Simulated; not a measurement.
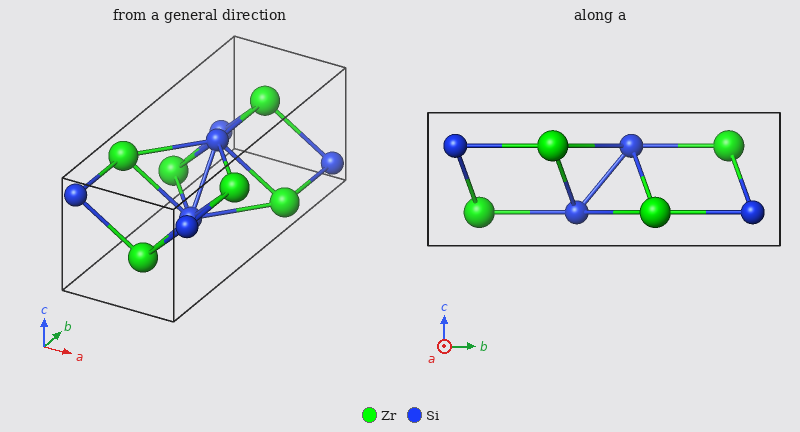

We look at a ball-and-stick model of the crystal from a general direction and along the a axis. The frame is the conventional unit cell; atoms at its boundary are shown with their periodic copies.

Cell constants: a = 3.76 Å, b = 9.92 Å, c = 3.75 Å, α = 90.00°, β = 90.00°, γ = 90.00°.

Contacts drawn as bonds: Si–Si up to 2.58 Å, Si–Zr up to 3.45 Å (cut-off distances).

What is the chemical formula?

Answer. ZrSi. The cell holds 4 Zr, 4 Si, counting shared atoms by their share.

Lattice type?

Answer. Base-centred orthorhombic.

What is the topology of the bonding, in broad terms?

Answer. The bonds build a three-dimensional framework.

Starting structure: a structure as deposited in the Crystallography Open Database. Earlier steps of the study may have refined or changed the cell and positions. The program was used for an electronic-structure calculation on it.

Timing: the run behind this (4 atoms in its input) took 46 s of wall time on one thread (processor not recorded). Launch command: `dft run input.yaml --threads 1 --pin off --max-ram 3072MiB --backend cpu --events-out ev --progress --plain --runs-dir out`. The program was a development build.
